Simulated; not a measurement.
AlFe₃: single-point calculation (part 2 of 2)

Continued. System: AlFe₃ (Fm-3m, 4 atoms in the cell). Method: DFT, PBE, PAW with the program's default frozen-core files, scalar-relativistic, spin-polarised; cutoff 420 eV, 9×9×9 k-mesh, Fermi–Dirac smearing of 0.05 eV, collinear spins. The structure derives from a Materials Project entry. Its volume is 0.66 times that of the source entry. It belongs to a series of runs on one base structure; here: volume scaled by 0.66, PAW files.

Geometry of the input (Å; fractional positions):
```
0.0000  2.5137  2.5137
2.5137  0.0000  2.5137
2.5137  2.5137  0.0000
Al 0.0000  0.0000  0.0000
Fe 0.5000  0.5000  0.5000
Fe 0.2500  0.2500  0.2500
Fe 0.7500  0.7500  0.7500
```

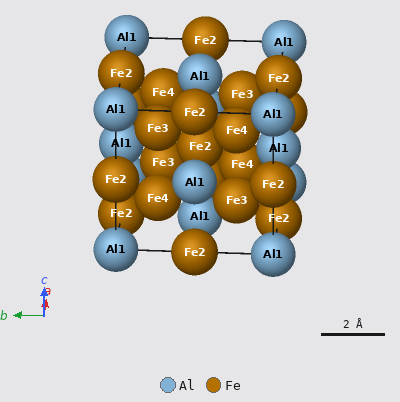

The input geometry (spheres-only view of the cell 4 times as large as that of the calculation, set on its symmetry axes, seen at an oblique angle; atoms are numbered from 1 in the order of the input).

### Output, continued
```
  k-point 2 ↑: bands = ["-63.3086", "-61.9021", "-61.8552", "-29.4848", "-29.4848", "-29.4748", "-28.1223", "-28.1223", "-28.0858", "-27.9491", "-27.8946", "-27.8946", "14.3290", "19.1518", "19.1518", "19.9968", "20.7819", "20.7819", "21.2044", "21.4429", "21.4429", "24.2464", "24.2464", "24.3677", "24.6960", "24.6960", "25.8025", "25.8025", "29.2362", "32.5701", "32.5701", "34.3284", "34.3284", "34.6395", "37.4360", "37.4360"]
  k-point 34 ↓: bands = ["-61.3627", "-61.3470", "-61.2636", "-28.0661", "-27.8852", "-27.8140", "-27.6671", "-27.3998", "-27.3925", "-27.1548", "-27.1055", "-27.0471", "17.6519", "19.0309", "19.4193", "20.5244", "21.6274", "22.0629", "22.1496", "22.4825", "23.1172", "23.2628", "24.2197", "24.4009", "25.7281", "25.9915", "26.2331", "26.4228", "26.9874", "27.5909", "27.8512", "36.1658", "36.3391", "36.9860", "38.2545", "41.1625"]
--- Löwdin populations: 4 sites ---
  site symbol       q [e]    m [muB]
     0     Al      3.3813    -0.0447
     1     Fe     15.5278     1.7132
     2     Fe     15.8141     0.4545
     3     Fe     15.8141     0.4545
  spilling = 0.009073 (of n_electrons = 51.000000)
```

### File populations.tsv
```
# site	symbol	l	j	q_up	q_dn
# orbitals = lowdin
# n_electrons = 51.000000
# spilling = 0.009073
0	Al	0_3S	-	0.480879	0.465482
0	Al	1_3P	-	1.187436	1.247530
1	Fe	0_3S	-	0.975168	0.975840
1	Fe	0_4S	-	0.332065	0.319654
1	Fe	1_3P	-	2.994980	2.995112
1	Fe	2_3D	-	4.318301	2.616662
2	Fe	0_3S	-	0.967350	0.967603
2	Fe	0_4S	-	0.276991	0.286419
2	Fe	1_3P	-	2.991096	2.991089
2	Fe	2_3D	-	3.898874	3.434651
3	Fe	0_3S	-	0.967350	0.967603
3	Fe	0_4S	-	0.276991	0.286419
3	Fe	1_3P	-	2.991096	2.991089
3	Fe	2_3D	-	3.898874	3.434651
```

### File rho_z.tsv
```
# z_ang	rho[e/angstrom^3]	rho_spin[e/angstrom^3]
# format = dft-planar-average/11
# lattice	0.000000000	2.513715630	2.513715630
# lattice	2.513715630	0.000000000	2.513715630
# lattice	2.513715630	2.513715630	0.000000000
# sites	4
# site	13	0.000000000	0.000000000	0.000000000
# site	26	2.513715630	2.513715630	2.513715630
# site	26	1.256857815	1.256857815	1.256857815
# site	26	3.770573445	3.770573445	3.770573445
0.000000	5.365635e-1	4.200987e-3
0.148122	6.007774e-1	6.768023e-3
0.296244	7.923295e-1	1.444085e-2
0.444366	1.110088e0	2.635832e-2
0.592488	1.518842e0	3.989644e-2
0.740611	1.898951e0	5.199760e-2
0.888733	2.097413e0	6.290758e-2
1.036855	2.066025e0	7.685583e-2
1.184977	1.923444e0	9.853344e-2
1.333099	1.854538e0	1.298137e-1
1.481221	1.942169e0	1.644103e-1
1.629343	2.102209e0	1.893121e-1
1.777465	2.180218e0	1.976330e-1
1.925587	2.102209e0	1.893121e-1
2.073710	1.942169e0	1.644103e-1
2.221832	1.854538e0	1.298137e-1
2.369954	1.923444e0	9.853344e-2
2.518076	2.066025e0	7.685583e-2
2.666198	2.097413e0	6.290758e-2
2.814320	1.898951e0	5.199760e-2
2.962442	1.518842e0	3.989644e-2
3.110564	1.110088e0	2.635832e-2
3.258687	7.923295e-1	1.444085e-2
3.406809	6.007774e-1	6.768023e-3
```

### File v_z.tsv
```
# z_ang	v_es[eV]	v_tot_up[eV]	v_tot_dn[eV]
# format = dft-planar-average/11
# xc	pbe
# density_cutoff_ev	1680
# datasets	Al=:simpson_from_first_knot:soft	Fe=:simpson_from_first_knot:soft
# lattice	0.000000000	2.513715630	2.513715630
# lattice	2.513715630	0.000000000	2.513715630
# lattice	2.513715630	2.513715630	0.000000000
# sites	4
# site	13	0.000000000	0.000000000	0.000000000
# site	26	2.513715630	2.513715630	2.513715630
# site	26	1.256857815	1.256857815	1.256857815
# site	26	3.770573445	3.770573445	3.770573445
0.000000	1.510109e1	1.586519e0	1.626968e0
0.148122	1.472939e1	1.152593e0	1.180941e0
0.296244	1.373143e1	-1.219468e-2	-1.558714e-2
0.444366	1.249280e1	-1.434360e0	-1.468993e0
0.592488	1.142708e1	-2.636277e0	-2.669373e0
0.740611	1.058983e1	-3.673010e0	-3.653599e0
0.888733	9.908152e0	-4.689522e0	-4.576548e0
1.036855	9.363802e0	-5.550218e0	-5.335833e0
1.184977	8.986399e0	-6.121892e0	-5.845054e0
1.333099	8.877200e0	-6.322619e0	-6.051381e0
1.481221	9.092364e0	-6.090832e0	-5.879193e0
1.629343	9.412400e0	-5.706381e0	-5.564471e0
1.777465	9.548598e0	-5.543395e0	-5.432449e0
1.925587	9.412400e0	-5.706381e0	-5.564471e0
2.073710	9.092364e0	-6.090832e0	-5.879193e0
2.221832	8.877200e0	-6.322619e0	-6.051381e0
2.369954	8.986399e0	-6.121892e0	-5.845054e0
2.518076	9.363802e0	-5.550218e0	-5.335833e0
2.666198	9.908152e0	-4.689522e0	-4.576548e0
2.814320	1.058983e1	-3.673010e0	-3.653599e0
2.962442	1.142708e1	-2.636277e0	-2.669373e0
3.110564	1.249280e1	-1.434360e0	-1.468993e0
3.258687	1.373143e1	-1.219468e-2	-1.558714e-2
3.406809	1.472939e1	1.152593e0	1.180941e0
```

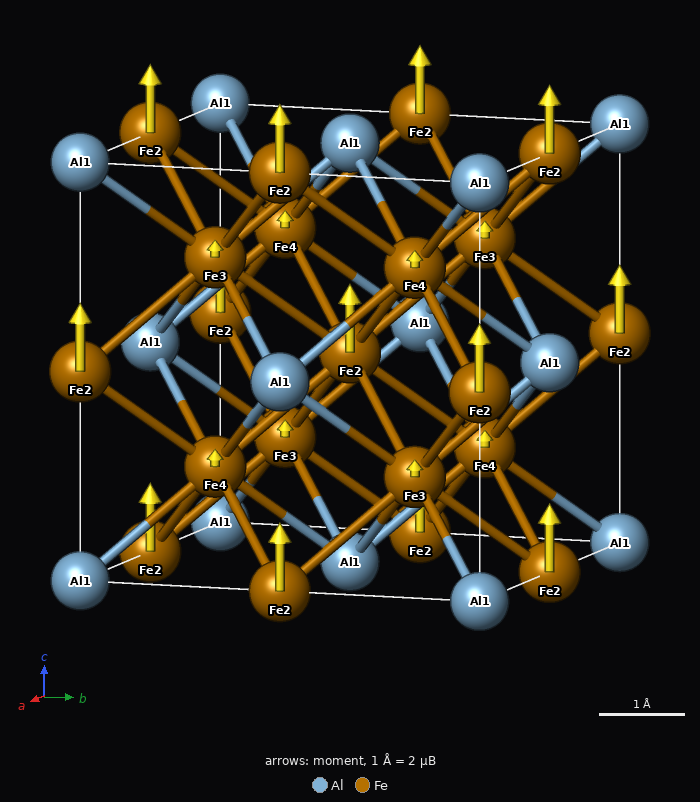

Magnetic moments of the sites as yellow arrows (ball-and-stick view of the cell 4 times as large as that of the calculation, set on its symmetry axes, seen slightly off an axis; atoms are numbered from 1 in the order of the input); small moments hardly show. The run is collinear, so the axis drawn is arbitrary. Site moments: Fe2 (1.66 μB); Fe3, Fe4 (0.44 μB). They are counted near the atoms and needn't add up to the moment of the cell.

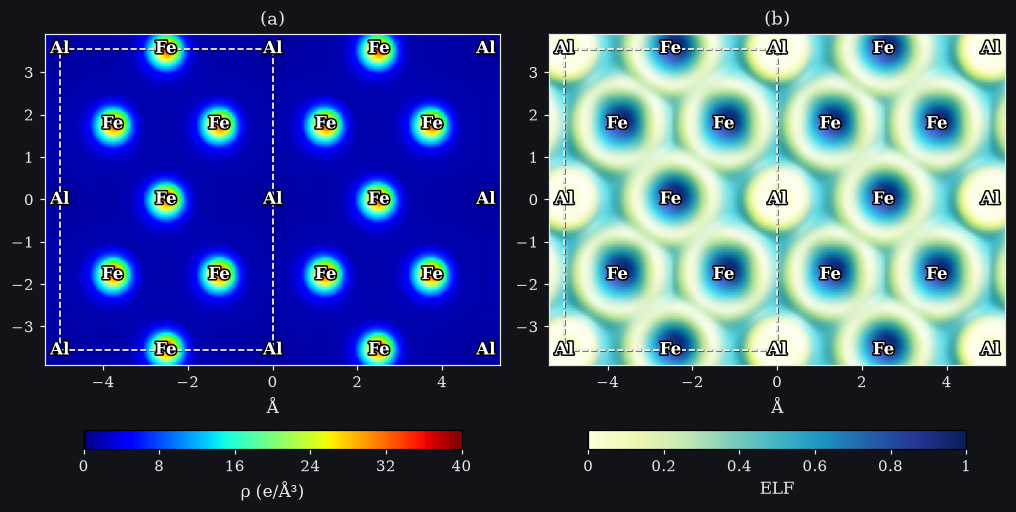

(a) valence pseudo-density; (b) electron localisation function on the (101) plane of the conventional cell. The section cuts through Al and Fe sites. Al–Fe (2.18 Å): ρ at the midpoint is about 0.51 e/Å³; the ELF is about 0.30 at the midpoint (no shared electron pair). Fe–Fe (2.18 Å): the density is about 0.64 e/Å³ at the midpoint; the ELF is about 0.25 at the midpoint (no localised pair between them). Away from the nuclei the density in this plane falls to 0.36 e/Å³ at its lowest. The strong features right at Fe lie inside the PAW spheres (semicore, d or f shells) and say nothing about bonding. In a PAW calculation such maps are meaningful between the atoms, not at the nuclei.

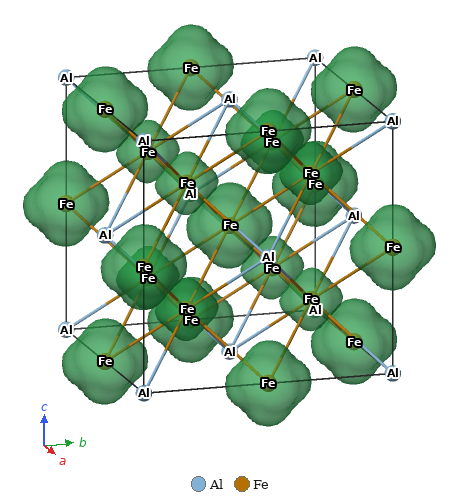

Isosurfaces of the spin density (up minus down) at +0.2 (green) and −0.2 e/Å³ (red), seen slightly off an axis. Sticks mark near contacts. The outline is the cell set on symmetry axes. The cell of the calculation (4 atoms) carries 2.5 μB net. Only one sign reaches the isovalue.

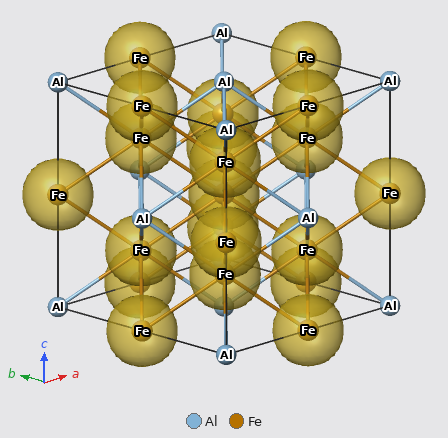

Isosurface of the valence electron density at 1.5 e/Å³ (yellow), seen at an oblique angle. Sticks mark near contacts. The outline is the cell set on symmetry axes. At this value the density breaks into separate islands; it holds about 75 % of the electrons treated as valence (semicore included). It is pinched off along the Al–Fe (2.18 Å) and Fe–Fe (2.18 Å) contacts. On the grid the lowest density along these lines, outside the cores, is 0.41 e/Å³ (Al–Fe, 2.18 Å) and 0.63 e/Å³ (Fe–Fe, 2.18 Å).

Run time: the run behind this (4 atoms in its input) took 3.3 s of wall time on 2 threads of Intel Xeon Platinum 8488C (Sapphire Rapids), with a peak memory of 0.41 GiB. Command: `dft run input.yaml --threads 2 --pin off --max-ram 6144MiB --backend cpu --events-out ev --progress --plain --runs-dir out`. The host was shared, so the time is rough. The program was a development build.
